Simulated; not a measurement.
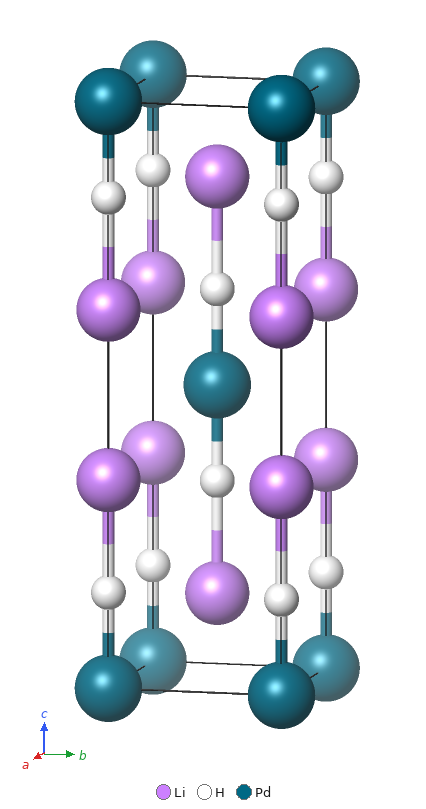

Structure drawing (ball-and-stick), viewed slightly off an axis. The frame is the conventional unit cell; atoms at its boundary are shown with their periodic copies.

Bond cut-offs: H–Li up to 2.17 Å, H–Pd up to 2.11 Å (cut-off distances).

Question: Count the atoms and give the formula.

Answer: Li$_{2}$H$_{2}$Pd. The cell holds 4 Li, 4 H, 2 Pd, counting shared atoms by their share.

Question: Which of the Bravais lattices applies?

Answer: Body-centred tetragonal.

Question: Identify the space group.

Answer: I4/mmm (No. 139), with Li on 4e, H on 4e and Pd on 2a.

Origin of the cell: a structure listed in the Materials Project. Earlier steps of the study may have refined or changed the cell and positions. A calculation with the program used it as input.

Cost: the PBE+D3(BJ) single point behind this (5 atoms in its input) took 11 s of wall time on one thread of Intel Xeon Platinum 8259CL (Skylake/Cascade Lake), with a peak memory of 0.4 GiB. The host was shared, and the program was a development build.
